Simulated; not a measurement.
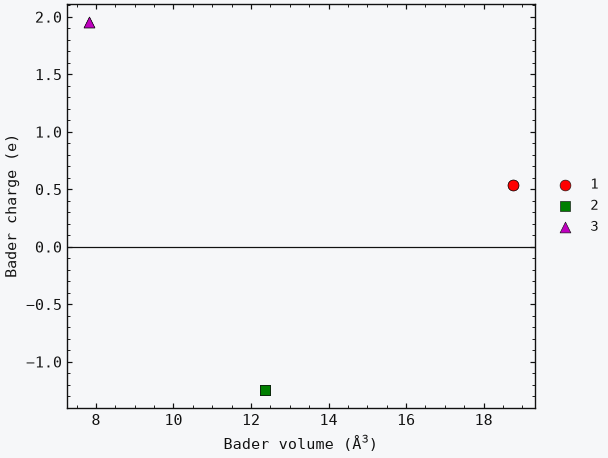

Bader charges of the atoms (positive: electrons lost), against the volumes of their basins.

System: FeAgO2, space group R-3m (No. 166), 8 atoms in the cell, a database entry, rescaled.

DFT with r2SCAN, PAW plane waves, Ueff = 4.17 eV on Fe d, spin-polarised, 4×7×7 k mesh, cold smearing of 0.012 eV.

> Which number is which element?

1 is Ag; 2 is O; 3 is Fe. The Bader charges are Fe +1.95 e, Ag +0.53 e and O −1.24 e.

Run time: the run behind this (8 atoms in its input) needed 2.3 min of wall time on one thread (processor not recorded). The program was a development build.
